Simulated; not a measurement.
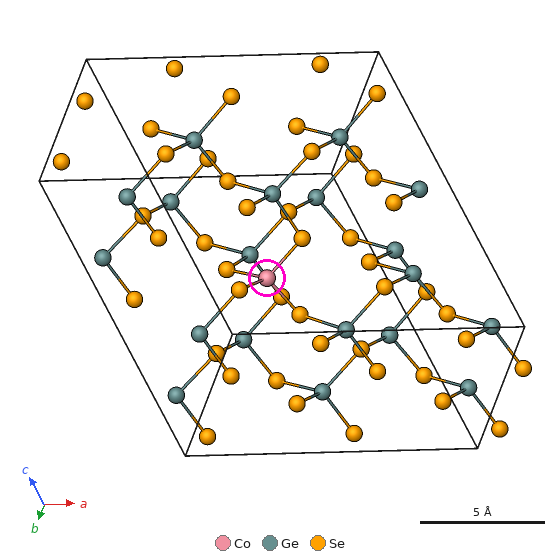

A ball-and-stick rendering, viewed from a general direction. The supercell is drawn as a box. The host is GeSe$_{2}$, in a cell of 48 sites, and the cell carries a charge of +1. A ring marks the defect's site.

> What imperfection does the supercell contain?

Cobalt on a germanium site (a substitutional impurity). It is bonded to four Se in a distorted tetrahedral arrangement at about 2.2 Å.

Electronic-structure method: unnamed code, DFT PBE, scalar-relativistic, plane waves, PAW. Parameters: a cutoff energy of 420 eV, k-grid 2×2×2, Gaussian smearing of 0.01 eV, collinear spins.

> Is there a net spin in the supercell?

Yes, a net moment of 2.0 μB per cell in this solution.

The atoms were relaxed in the host's cell with DFT PBE, scalar-relativistic, plane waves, PAW.

The PBE relaxation behind this (48 atoms in its input) needed 4.1 min of wall time on 4 threads of AMD EPYC 9R45 (Zen 5), with a peak memory of 7.3 GiB. The machine was shared, and the program was a development build.
